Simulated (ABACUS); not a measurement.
Electronic-structure run, with input and output: MoSe2 (part 2 of 3)

The same run, continued: MoSe2 (P6₃/mmc, 6 atoms in the cell); Kohn-Sham DFT of a periodic cell, PBEsol, PseudoDojo NC SR 0.4 PBEsol stringent, no spin polarisation (ABACUS 3.10.1); cutoff 1428.6 eV, 7×7×2 k-mesh, fermi-dirac of 0.05 eV. The structure derives from an entry of the Crystallography Open Database.

Geometry of the input (Å; fractional positions):
```
3.2880  0.0000  0.0000
-1.6440  2.8475  0.0000
0.0000  0.0000  12.9000
Mo 0.6667  0.3333  0.7500
Mo 0.3333  0.6667  0.2500
Se 0.6667  0.3333  0.3750
Se 0.3333  0.6667  0.8750
Se 0.6667  0.3333  0.1250
Se 0.3333  0.6667  0.6250
```

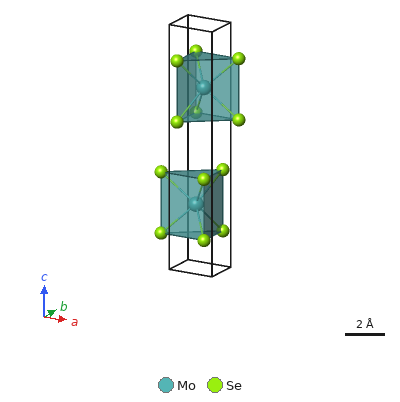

Figure 1. The structure as given in the input (polyhedral view of the cell of the calculation, seen slightly off an axis; polyhedra are completed across the faces of the cell).

### Log, continued
```
----------------------------------------------------------
 E_KohnSham     -2986.1558668394     -40628.7349051456
 E_KS(sigma->0) -2986.1558666677     -40628.7349028089
 E_Harris       -2986.1553606539     -40628.7280181374
 E_band         -463.6839722491      -6308.7440938615
 E_one_elec     -2479.5714718217     -33736.3006150211
 E_Hartree      1163.6304635128      15832.0046701554
 E_xc           -269.7485746516      -3670.1176426405
 E_Ewald        -1400.4662835355     -19054.3213129659
 E_entropy(-TS) -0.0000003435        -0.0000046734
 E_descf        0.0000000000         0.0000000000
 E_exx          0.0000000000         0.0000000000
 E_Fermi        1.0287918517         13.9974312392
----------------------------------------------------------

 charge density convergence is achieved
 final etot is -40628.734905 eV
 EFERMI = 13.997431239 eV
The vacuum level is 17.728180068 eV

 STATE ENERGY(eV) AND OCCUPATIONS    NSPIN == 1
 1/16 kpoint (Cartesian) = 0.0000 0.0000 0.0000 (3695 pws)
       1       -194.272      0.0204082
       2       -194.272      0.0204082
       3       -194.272      0.0204082
       4       -194.272      0.0204082
       5       -133.972      0.0204082
       6       -133.972      0.0204082
       7       -133.972      0.0204082
       8       -133.972      0.0204082
       9       -133.972      0.0204082
      10       -133.972      0.0204082
      11       -133.972      0.0204082
      12       -133.972      0.0204082
      13       -133.917      0.0204082
      14       -133.917      0.0204082
      15       -133.917      0.0204082
      16       -133.917      0.0204082
      17       -47.6446      0.0204082
      18       -47.6446      0.0204082
      19       -34.3903      0.0204082
      20       -34.3903      0.0204082
      21       -34.3902      0.0204082
      22       -34.3902      0.0204082
      23       -34.3897      0.0204082
      24       -34.3897      0.0204082
      25       -34.3897      0.0204082
      26       -34.3897      0.0204082
      27       -34.3440      0.0204082
      28       -34.3440      0.0204082
      29       -34.3438      0.0204082
      30       -34.3438      0.0204082
      31       -34.3426      0.0204082
      32       -34.3426      0.0204082
      33       -34.3424      0.0204082
      34       -34.3424      0.0204082
      35       -34.3258      0.0204082
      36       -34.3256      0.0204082
      37       -34.3226      0.0204082
      38       -34.3223      0.0204082
      39       -21.8512      0.0204082
      40       -21.8511      0.0204082
      41       -21.6658      0.0204082
      42       -21.6658      0.0204082
      43       -21.6658      0.0204082
      44       -21.6658      0.0204082
      45       -1.52964      0.0204082
      46       -1.29524      0.0204082
      47      -0.414370      0.0204082
      48     -0.0386353      0.0204082
      49        6.87142      0.0204082
      50        7.90019      0.0204082
      51        10.2253      0.0204082
      52        10.6268      0.0204082
      53        10.6268      0.0204082
      54        10.6393      0.0204082
      55        10.6393      0.0204082
      56        11.6989      0.0204082
      57        11.6989      0.0204082
      58        11.7378      0.0204082
      59        11.7378      0.0204082
      60        12.4649      0.0204082
      61        12.7001      0.0204082
      62        13.5702      0.0204042
      63        15.9827    1.16296e-19
      64        15.9827    1.16296e-19
      65        16.0333    4.23389e-20
      66        16.0333    4.23389e-20
      67        16.2723    3.55068e-22
      68        16.2723    3.55067e-22
      69        16.4492    1.03230e-23
      70        16.4492    1.03230e-23
      71        18.6569    6.88850e-43
      72        19.0740    1.64047e-46
      73        21.3627    2.16886e-66
      74        21.5598    4.21025e-68
      75        21.7752    5.66418e-70
      76        23.3012    3.15184e-83
      77        23.7401    4.84908e-87
      78        23.7401    4.84908e-87
      79        24.1994        0.00000
      80        24.1994        0.00000
      81        25.0315        0.00000

 2/16 kpoint (Cartesian) = -0.14286 0.082479 0.0000 (3689 pws)
       1       -194.272       0.122449
       2       -194.272       0.122449
       3       -194.272       0.122449
       4       -194.272       0.122449
       5       -133.972       0.122449
       6       -133.972       0.122449
       7       -133.972       0.122449
       8       -133.972       0.122449
       9       -133.972       0.122449
      10       -133.972       0.122449
      11       -133.972       0.122449
      12       -133.972       0.122449
      13       -133.917       0.122449
      14       -133.917       0.122449
      15       -133.917       0.122449
      16       -133.917       0.122449
      17       -47.6400       0.122449
      18       -47.6400       0.122449
      19       -34.3901       0.122449
      20       -34.3900       0.122449
      21       -34.3899       0.122449
      22       -34.3898       0.122449
      23       -34.3894       0.122449
      24       -34.3894       0.122449
      25       -34.3889       0.122449
      26       -34.3889       0.122449
      27       -34.3441       0.122449
      28       -34.3440       0.122449
      29       -34.3439       0.122449
      30       -34.3438       0.122449
      31       -34.3430       0.122449
      32       -34.3428       0.122449
      33       -34.3427       0.122449
      34       -34.3424       0.122449
      35       -34.3254       0.122449
      36       -34.3252       0.122449
      37       -34.3221       0.122449
      38       -34.3219       0.122449
      39       -21.8390       0.122449
      40       -21.8389       0.122449
      41       -21.7199       0.122449
      42       -21.7199       0.122449
      43       -21.6779       0.122449
      44       -21.6779       0.122449
      45       -1.24466       0.122449
      46       -1.01577       0.122449
      47      -0.259071       0.122449
      48      0.0874362       0.122449
      49        7.20013       0.122449
      50        8.21342       0.122449
      51        9.79771       0.122449
      52        9.96565       0.122449
      53        10.0105       0.122449
      54        10.8019       0.122449
      55        10.9061       0.122449
      56        10.9336       0.122449
      57        11.2704       0.122449
      58        11.3220       0.122449
      59        11.7955       0.122449
      60        12.4660       0.122449
      61        12.8279       0.122449
      62        13.0551       0.122449
      63        15.3561    1.93396e-13
      64        15.4684    2.04950e-14
      65        15.7114    1.58786e-16
      66        15.8235    1.68486e-17
      67        15.8331    1.39041e-17
      68        16.0596    1.50017e-19
      69        16.3499    4.51673e-22
      70        16.4976    2.35375e-23
      71        19.9370    3.14595e-53
      72        20.3353    1.09047e-56
      73        21.7821    2.95647e-69
      74        22.4600    3.83095e-75
      75        22.8340    2.15796e-78
      76        23.0586    2.41847e-80
      77        23.2498    5.28117e-82
      78        23.3577    6.10296e-83
      79        23.9733    2.74312e-88
      80        24.5996        0.00000
      81        24.6519        0.00000

 3/16 kpoint (Cartesian) = -0.28571 0.16496 0.0000 (3709 pws)
       1       -194.272       0.122449
       2       -194.272       0.122449
       3       -194.272       0.122449
       4       -194.272       0.122449
       5       -133.972       0.122449
       6       -133.972       0.122449
       7       -133.972       0.122449
       8       -133.972       0.122449
       9       -133.972       0.122449
      10       -133.972       0.122449
      11       -133.972       0.122449
      12       -133.972       0.122449
      13       -133.917       0.122449
      14       -133.917       0.122449
      15       -133.917       0.122449
      16       -133.917       0.122449
      17       -47.6296       0.122449
      18       -47.6296       0.122449
      19       -34.3901       0.122449
      20       -34.3901       0.122449
      21       -34.3896       0.122449
      22       -34.3895       0.122449
      23       -34.3874       0.122449
      24       -34.3874       0.122449
      25       -34.3870       0.122449
      26       -34.3870       0.122449
      27       -34.3445       0.122449
      28       -34.3442       0.122449
      29       -34.3440       0.122449
      30       -34.3440       0.122449
      31       -34.3439       0.122449
      32       -34.3438       0.122449
      33       -34.3429       0.122449
      34       -34.3426       0.122449
      35       -34.3245       0.122449
      36       -34.3244       0.122449
      37       -34.3211       0.122449
      38       -34.3210       0.122449
      39       -21.8396       0.122449
      40       -21.8396       0.122449
      41       -21.8115       0.122449
      42       -21.8115       0.122449
      43       -21.7051       0.122449
      44       -21.7051       0.122449
      45      -0.510332       0.122449
      46      -0.310474       0.122449
      47       0.139901       0.122449
      48       0.399618       0.122449
      49        7.72520       0.122449
      50        8.32009       0.122449
      51        8.88475       0.122449
      52        8.94473       0.122449
      53        9.34096       0.122449
      54        9.41815       0.122449
      55        10.5388       0.122449
      56        10.6070       0.122449
      57        11.3351       0.122449
      58        11.5698       0.122449
      59        11.6504       0.122449
      60        12.0077       0.122449
      61        12.0303       0.122449
      62        12.1677       0.122449
      63        14.7310    5.20007e-08
      64        15.1792    6.65683e-12
      65        15.3802    1.19586e-13
      66        15.5810    2.15541e-15
      67        15.6333    7.57356e-16
      68        16.5472    8.72791e-24
      69        16.8809    1.10341e-26
      70        17.1993    1.89114e-29
      71        20.4937    4.59685e-58
      72        20.5101    3.30715e-58
      73        21.1497    9.20633e-64
      74        21.2931    5.23350e-65
      75        21.3803    9.13603e-66
      76        22.1894    8.57569e-73
      77        23.1218    6.82968e-81
      78        23.2707    3.47525e-82
      79        24.5723        0.00000
      80        24.8566        0.00000
      81        25.2057        0.00000

 4/16 kpoint (Cartesian) = -0.42857 0.24744 0.0000 (3722 pws)
       1       -194.272       0.122449
       2       -194.272       0.122449
       3       -194.272       0.122449
       4       -194.272       0.122449
       5       -133.972       0.122449
       6       -133.972       0.122449
       7       -133.972       0.122449
       8       -133.972       0.122449
       9       -133.972       0.122449
      10       -133.972       0.122449
      11       -133.972       0.122449
      12       -133.972       0.122449
      13       -133.917       0.122449
      14       -133.917       0.122449
      15       -133.917       0.122449
      16       -133.917       0.122449
      17       -47.6212       0.122449
      18       -47.6212       0.122449
      19       -34.3904       0.122449
      20       -34.3903       0.122449
      21       -34.3892       0.122449
      22       -34.3891       0.122449
      23       -34.3859       0.122449
      24       -34.3858       0.122449
      25       -34.3855       0.122449
      26       -34.3855       0.122449
      27       -34.3448       0.122449
      28       -34.3447       0.122449
      29       -34.3447       0.122449
      30       -34.3445       0.122449
      31       -34.3439       0.122449
      32       -34.3438       0.122449
      33       -34.3430       0.122449
      34       -34.3427       0.122449
      35       -34.3238       0.122449
      36       -34.3237       0.122449
      37       -34.3203       0.122449
      38       -34.3202       0.122449
      39       -21.9339       0.122449
      40       -21.9339       0.122449
      41       -21.7894       0.122449
      42       -21.7894       0.122449
      43       -21.7267       0.122449
      44       -21.7267       0.122449
      45       0.243018       0.122449
      46       0.365071       0.122449
      47       0.544869       0.122449
      48       0.674047       0.122449
      49        7.16858       0.122449
      50        7.44313       0.122449
      51        8.15774       0.122449
      52        8.35446       0.122449
      53        8.71998       0.122449
      54        9.36297       0.122449
      55        10.0773       0.122449
      56        10.1538       0.122449
      57        11.0847       0.122449
      58        11.4357       0.122449
      59        12.0503       0.122449
      60        12.1009       0.122449
      61        12.2721       0.122449
      62        12.2800       0.122449
      63        14.9427    7.54454e-10
      64        15.0183    1.66310e-10
      65        15.1612    9.54191e-12
      66        15.5646    2.99000e-15
      67        16.1993    9.17212e-21
      68        17.1084    1.16456e-28
      69        17.3602    7.57009e-31
      70        17.5544    1.55711e-32
      71        18.5820    1.84747e-41
      72        19.1905    9.59266e-47
      73        20.1129    9.31943e-55
      74        20.6826    1.05058e-59
      75        20.7662    1.97384e-60
      76        21.7892    2.56698e-69
      77        22.0043    3.47512e-71
      78        22.6664    6.17069e-77
      79        23.7171    4.61309e-86
      80        24.0917        0.00000
      81        25.0538        0.00000

 5/16 kpoint (Cartesian) = -0.14286 0.24744 0.0000 (3701 pws)
       1       -194.272       0.122449
       2       -194.272       0.122449
       3       -194.272       0.122449
       4       -194.272       0.122449
       5       -133.972       0.122449
       6       -133.972       0.122449
       7       -133.972       0.122449
       8       -133.972       0.122449
       9       -133.972       0.122449
      10       -133.972       0.122449
      11       -133.972       0.122449
      12       -133.972       0.122449
      13       -133.917       0.122449
      14       -133.917       0.122449
      15       -133.917       0.122449
      16       -133.917       0.122449
      17       -47.6325       0.122449
      18       -47.6325       0.122449
      19       -34.3899       0.122449
      20       -34.3898       0.122449
      21       -34.3896       0.122449
      22       -34.3895       0.122449
      23       -34.3881       0.122449
      24       -34.3881       0.122449
      25       -34.3877       0.122449
      26       -34.3877       0.122449
      27       -34.3445       0.122449
      28       -34.3443       0.122449
      29       -34.3438       0.122449
      30       -34.3437       0.122449
      31       -34.3437       0.122449
      32       -34.3435       0.122449
      33       -34.3428       0.122449
      34       -34.3426       0.122449
      35       -34.3248       0.122449
      36       -34.3246       0.122449
      37       -34.3214       0.122449
      38       -34.3212       0.122449
      39       -21.8192       0.122449
      40       -21.8191       0.122449
      41       -21.7992       0.122449
      42       -21.7992       0.122449
      43       -21.7052       0.122449
      44       -21.7052       0.122449
      45      -0.732007       0.122449
      46      -0.520253       0.122449
      47      0.0208337       0.122449
      48       0.309799       0.122449
      49        7.68209       0.122449
      50        8.54059       0.122449
      51        9.26526       0.122449
      52        9.30974       0.122449
      53        9.35721       0.122449
      54        9.97721       0.122449
      55        10.1505       0.122449
      56        10.4573       0.122449
      57        11.2054       0.122449
      58        11.2245       0.122449
      59        12.0289       0.122449
      60        12.2925       0.122449
      61        12.3591       0.122449
      62        12.5019       0.122449
      63        14.5758    1.15991e-06
      64        15.1587    1.00386e-11
      65        15.3090    4.96167e-13
      66        15.3377    2.79498e-13
      67        15.7530    6.90747e-17
      68        15.7852    3.62521e-17
      69        16.8587    1.71848e-26
      70        17.2807    3.71216e-30
      71        21.0649    5.01524e-63
      72        21.6504    4.11844e-68
      73        22.1506    1.86515e-72
      74        22.2930    1.07971e-73
      75        22.5115    1.36799e-75
      76        22.5585    5.33882e-76
      77        22.7171    2.23612e-77
      78        22.8296    2.35657e-78
      79        23.9139    9.01216e-88
      80        24.4326        0.00000
      81        24.6702        0.00000

 6/16 kpoint (Cartesian) = -0.28571 0.32991 0.0000 (3707 pws)
       1       -194.272       0.244898
       2       -194.272       0.244898
       3       -194.272       0.244898
       4       -194.272       0.244898
       5       -133.972       0.244898
       6       -133.972       0.244898
       7       -133.972       0.244898
       8       -133.972       0.244898
       9       -133.972       0.244898
      10       -133.972       0.244898
      11       -133.972       0.244898
      12       -133.972       0.244898
      13       -133.917       0.244898
      14       -133.917       0.244898
      15       -133.917       0.244898
      16       -133.917       0.244898
      17       -47.6230       0.244898
      18       -47.6230       0.244898
      19       -34.3898       0.244898
      20       -34.3897       0.244898
      21       -34.3889       0.244898
      22       -34.3888       0.244898
      23       -34.3866       0.244898
      24       -34.3866       0.244898
      25       -34.3864       0.244898
      26       -34.3864       0.244898
      27       -34.3451       0.244898
      28       -34.3448       0.244898
      29       -34.3444       0.244898
      30       -34.3443       0.244898
      31       -34.3435       0.244898
      32       -34.3434       0.244898
      33       -34.3431       0.244898
      34       -34.3429       0.244898
      35       -34.3239       0.244898
      36       -34.3238       0.244898
      37       -34.3205       0.244898
      38       -34.3204       0.244898
      39       -21.8908       0.244898
      40       -21.8908       0.244898
      41       -21.7944       0.244898
      42       -21.7943       0.244898
      43       -21.7448       0.244898
      44       -21.7448       0.244898
      45      0.0402604       0.244898
      46       0.195487       0.244898
      47       0.442552       0.244898
      48       0.622080       0.244898
      49        7.66139       0.244898
      50        7.94803       0.244898
      51        8.50627       0.244898
      52        8.62593       0.244898
      53        8.95521       0.244898
      54        9.47037       0.244898
      55        9.64275       0.244898
      56        10.1036       0.244898
      57        10.8627       0.244898
      58        11.0161       0.244898
      59        11.5575       0.244898
      60        11.7755       0.244898
      61        12.3439       0.244898
      62        12.3890       0.244898
```

Cost: the PBEsol band structure behind this (6 atoms in its input) took 2 min of wall time on 4 MPI ranks of Intel Xeon Platinum 8375C (Ice Lake). The command was `OMP_NUM_THREADS=1 mpirun -np 4 abacus > log`. The host was shared with other jobs.
